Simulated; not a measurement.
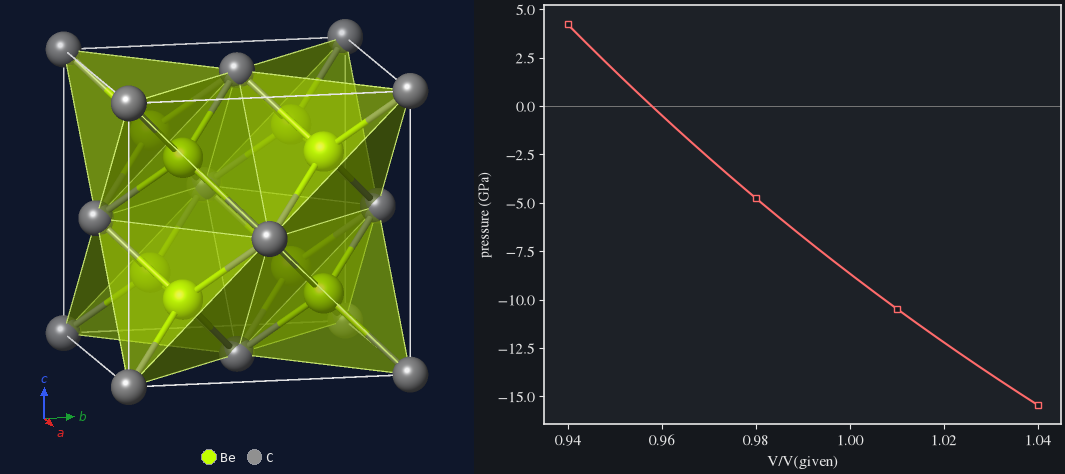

Figure. Pressure against V/V(given) for Be₂C, space group Fm-3m (No. 225). The conventional cell is drawn beside the plot.

V(given) is 6.77 Å³/atom.

The pressure falls from 4.2 GPa at V/V(given) 0.94 to −15.4 GPa at 1.04, and changes sign near 0.96.

Calculation: periodic Kohn-Sham DFT of a crystal at fixed atoms, scaled to the stated factor times the given cell; pressure positive in compression. Level: LDA.

method frozen-core PAW; relativity scalar; k mesh 14×14×14; occupations Fermi–Dirac; smearing width 0.08 eV; wave cutoff 420 eV; PAW set soft_2.

Cell as given: a = 3.062 Å, b = 3.062 Å, c = 3.062 Å, α = 60.00°, β = 60.00°, γ = 60.00°; 3 atoms.

Limits of the calculation: PAW files made with PBE.

Timing: 4 timed runs behind this (inputs of 3 atoms) needed 1.7 s of wall time each, on one thread of Arm Neoverse V2. The hosts were shared, and the program was a development build.
